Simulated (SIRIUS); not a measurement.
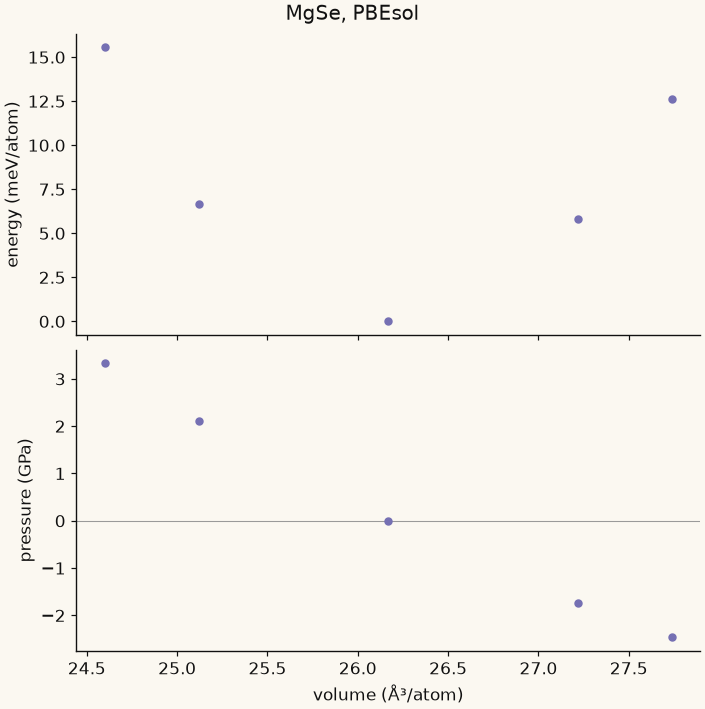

The picture above shows the energy and pressure against volume for MgSe, space group F-43m (No. 216).

Cell as given: a = 4.199 Å, b = 4.199 Å, c = 4.199 Å, α = 60.00°, β = 60.00°, γ = 60.00°; 2 atoms.

Calculation (SIRIUS 7.12.0): plane-wave DFT, no spin polarisation; energies at scaled volumes of the given cell, shape and fractions fixed, counted from the fit's minimum, third-order Birch-Murnaghan fit. Level: PBEsol.

- k mesh: 8×8×8
- occupations: Fermi–Dirac
- smearing width: 0.05 eV
- potentials: dojo sr pbesol 0.4.1 standard
- wave cutoff: 1177 eV
- density cutoff: 4707 eV

The points at volume 25.65 Å³/atom and 26.69 Å³/atom are left out of the plot. What values does the calculation give there?

| volume (Å³/atom) | energy (meV/atom) | pressure (GPa) |
| --- | --- | --- |
| 25.65 | 1.62 | 1.00 |
| 26.69 | 1.49 | −0.91 |

Time and hardware: the PBEsol equation of state behind this (2 atoms in its input) took 6.7 min (wall time) on one thread of AMD EPYC 7R43 (Zen 3). The host was shared, so the time is rough.
